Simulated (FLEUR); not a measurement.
**A series of single points on Ga**

System: Ga (P2₁/m, 2 atoms in the cell).
Method: Kohn-Sham DFT of a periodic cell, LDA, all-electron, no spin polarisation (FLEUR MaX-R8.1 (later development tree)).

The 5 runs differ only in the geometry, by an even scaling of the cell at fixed fractional positions. The structure derives from a Materials Project entry.

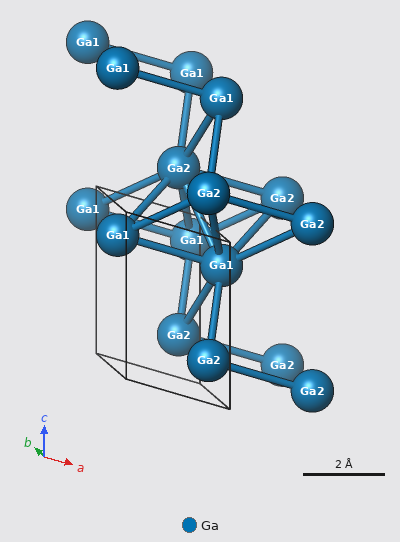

Figure 1. The structure of run 3 (ball-and-stick view of the cell of the calculation, repeated 2 × 2 × 2, seen slightly off an axis; atoms are numbered from 1 in the order of the input). An atom can appear more than once, as a periodic image.

## Input of run 3
```
<?xml version="1.0" encoding="UTF-8" standalone="no"?>
<fleurInput fleurInputVersion="0.39">
   <comment>
      Ga                                                                                                  
   </comment>
   <calculationSetup>
      <cutoffs Kmax="4.26" Gmax="13.2" GmaxXC="13.2" numbands="0"/>
      <scfLoop itmax="60" minDistance="0.00001" maxIterBroyd="15" imix="Anderson" alpha="0.05" precondParam="0.0" spinf="2.0" sdNocoIR="T"/>
      <coreElectrons ctail="T" frcor="F" kcrel="0" coretail_lmax="0"/>
      <xcFunctional name="vwn" relativisticCorrections="F"/>
      <magnetism jspins="1"/>
      <soc l_soc="F" theta="0.0" phi="0.0" spav="F"/>
      <expertModes spex="0" secvar="F"/>
      <geometryOptimization l_f="F" forcealpha="1.0" forcemix="BFGS" epsdisp="0.00001" epsforce="0.00001"/>
      <ldaU l_linMix="F" mixParam="0.05" spinf="1.0"/>
   </calculationSetup>
   <cell>
      <bzIntegration valenceElectrons="42.0" mode="hist" fermiSmearingEnergy="0.00183747">
         <kPointListSelection listName="default-1"/>
         <!-- k-points included here -->
         <xi:include xmlns:xi="http://www.w3.org/2001/XInclude" href="kpts.xml"> </xi:include>
      </bzIntegration>
      <!-- symmetry operations included here -->
      <xi:include xmlns:xi="http://www.w3.org/2001/XInclude" href="sym.xml"> </xi:include>
      <bulkLattice scale="1.0000000000">
         <bravaisMatrix>
            <row-1>    5.2504567990011290     0.0000000000000000     0.0000000000000000</row-1>
            <row-2>    0.0000000000000000     6.2013418611799951     0.0000000000000000</row-2>
            <row-3>   -2.5387168436244982     0.0000000000000000     7.5405234655447311</row-3>
         </bravaisMatrix>
      </bulkLattice>
   </cell>
   <atomSpecies>
      <species name="Gallium (Ga)" element="Ga" atomicNumber="31">
         <mtSphere radius="2.3" gridPoints="783" logIncrement="0.016"/>
         <atomicCutoffs lmax="9" lnonsphr="9"/>
         <electronConfig flipSpins="F">
            <coreConfig>(1s1/2) (2s1/2) (2p1/2) (2p3/2)</coreConfig>
            <valenceConfig>(3s1/2) (3p1/2) (3p3/2) (4s1/2) (3d3/2) (3d5/2) (4p1/2) (4p3/2)</valenceConfig>
            <stateOccupation state="(4p1/2)" spinUp="0.166667" spinDown="0.166667"/>
            <stateOccupation state="(4p3/2)" spinUp="0.333333" spinDown="0.333333"/>
         </electronConfig>
         <energyParameters s="4" p="4" d="3" f="4"/>
         <lo type="SCLO" l="0" n="3" eDeriv="0"/>
         <lo type="SCLO" l="1" n="3" eDeriv="0"/>
         <lo type="SCLO" l="1" n="3" eDeriv="1"/>
         <lo type="HELO" l="2" n="4" eDeriv="0"/>
         <lo type="HELO" l="2" n="4" eDeriv="1"/>
         <lo type="SCLO" l="3" n="4" eDeriv="2"/>
      </species>
   </atomSpecies>
   <atomGroups>
      <atomGroup species="Gallium (Ga)">
         <relPos label="                   1">.1345962700 -1.000/4.000 -.2298331700</relPos>
         <relPos label="                   2">-.1345962700 1.000/4.000 .2298331700</relPos>
         <force calculate="T" relaxXYZ="TTT"/>
      </atomGroup>
   </atomGroups>
   <output dos="F" band="F" slice="F">
      <checks vchk="F" cdinf="F"/>
      <bandDOS minEnergy="-.5*Htr" maxEnergy="0.5*Htr" sigma="0.015" storeEVData="T"/>
      <vacuumDOS vacdos="F" integ="F" star="F" nstars="0" locx1="0.0" locy1="0.0" locx2="0.0" locy2="0.0" nstm="0" tworkf="0.0"/>
      <unfoldingBand unfoldBand="F" supercellX="1" supercellY="1" supercellZ="1"/>
      <plotting iplot="0" polar="F">
         <plot TwoD="T" vec1="  1.0  0.0  0.0" vec2="  0.0  1.0  0.0" vec3="  0.0  0.0  1.0" zero="  0.0  0.0  0.0" file="plot"/>
      </plotting>
      <chargeDensitySlicing numkpt="0" minEigenval="0.0" maxEigenval="0.0" nnne="0" pallst="F"/>
      <specialOutput eonly="F"/>
      <moessbauerParams electricFieldGradient="T" isomerShift="T" coreHyperfine="T" valenceHyperfine="T"/>
      <magneticCircularDichroism mcd="F" energyLo="-10.0" energyUp="0.0"/>
   </output>
  <!-- We include the file relax.xml here to enable relaxations (see documentation) -->
  <xi:include xmlns:xi="http://www.w3.org/2001/XInclude" href="relax.xml"> <xi:fallback/> </xi:include>
</fleurInput>
```

Command:
```bash
inpgen -f crystal.txt -profile fastHighL; fleur_MPI
```

Lattice vectors (Å) and fractional positions of run 3:
```
   2.778422    0.000000    0.000000
   0.000000    3.281609    0.000000
  -1.343431    0.000000    3.990273
Ga  0.134596  0.750000  0.770167
Ga  0.865404  0.250000  0.229833
```

Run 4 has the same physical settings and fractional positions; its lattice vectors (Å) are:
```
   2.814984    0.000000    0.000000
   0.000000    3.324793    0.000000
  -1.361110    0.000000    4.042783
```

## Results, with one run withheld

| run | volume per atom (Å³) | free energy per atom, from the lowest run given (meV) |
| --- | --- | --- |
| 1 | 17.100 | 0.54 |
| 2 | 17.463 | 0.00 |
| 3 | 18.191 | 7.71 |
| 4 | 18.919 | ? |
| 5 | 19.283 | 36.50 |

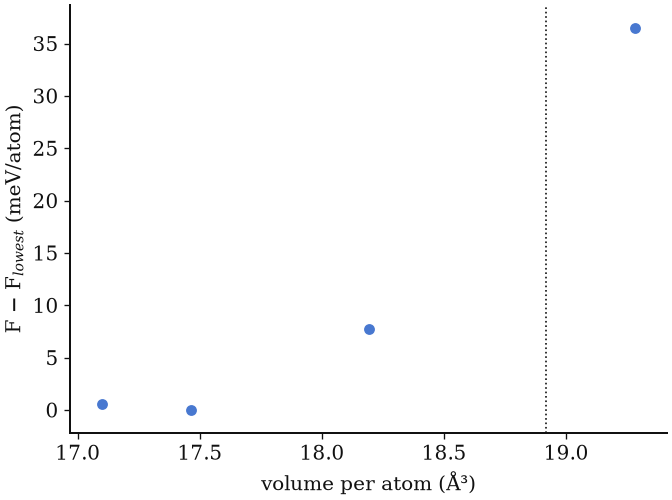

Figure 2. Free energy per atom of the runs given; the dotted line marks run 4.

Fit the runs given and predict run 4.

A quadratic polynomial in V^(−2/3) (the Birch–Murnaghan form), fitted to the 4 runs given, misses them by at most 0.06 meV per atom. With x = V^(−2/3) − 0.14572 Å⁻², it reads F = 4.3534 − 2505 x + 3.4954e+05 x² (meV per atom). At run 4 it gives 24.89 meV per atom, and the run itself gives 24.94. The fit has its minimum at 17.334 Å³ per atom, where V d²F/dV² gives 64 GPa. Cell shape and fractional positions are held, so this is the stiffness under even scaling; the relaxed bulk modulus wasn't computed.

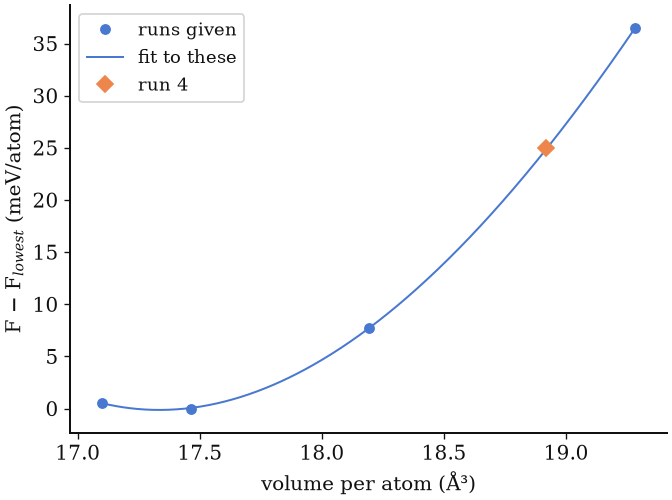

Figure 3. The fit and the withheld run.

## Output (run 4)
```
Welcome to FLEUR        (www.flapw.de)
      MaX-Release 8.1          (www.max-centre.eu)

 ========== k-point set info ==========
 Selected k-point list: default-1
 k-point list type: mesh
 10 x 8 x 7
 Number of k points: 180

 ------------Calculation Setup---------------------------
 Number of MPI-tasks      :            1
 Number of PE/node        :            1
 Number of OMP-threads    :            1
 Most efficient MPI parallelization for:
           1           2           3           4           5           6           9          10          12          15          18          20          30          36          45          60          90         180
 Additional eigenvalue parallelization possible
 Number of basis functions:          431
 Approximate size of matrices (H+S) per k-point:         0.003 GB
 --------------------------------------------------------

 Iteration:     1   Distance:       5.24184221 me/bohr^3

 Iteration:     2   Distance:       4.67118325 me/bohr^3

 Iteration:     3   Distance:       2.34298503 me/bohr^3

 Iteration:     4   Distance:       0.33304427 me/bohr^3

 Iteration:     5   Distance:       0.39493902 me/bohr^3

 Iteration:     6   Distance:       0.04550065 me/bohr^3

 Iteration:     7   Distance:       0.03720443 me/bohr^3

 Iteration:     8   Distance:       0.03798854 me/bohr^3

 Iteration:     9   Distance:       0.00128490 me/bohr^3

 Iteration:    10   Distance:       0.00097827 me/bohr^3

 Iteration:    11   Distance:       0.00061763 me/bohr^3

 Iteration:    12   Distance:       0.00001913 me/bohr^3

 Iteration:    13   Distance:       0.00001586 me/bohr^3

 Iteration:    14   Distance:       0.00000140 me/bohr^3

 ********************************************************************
 Run finished successfully
 Stop message:
   all done
 ********************************************************************
```

Run times: 5 timed runs behind this (LDA equation of state; inputs of 2 atoms) needed 1.8 to 2.1 min of wall time each (median 2 min), on one thread of Arm Neoverse V2. The hosts were shared, so the times are rough.
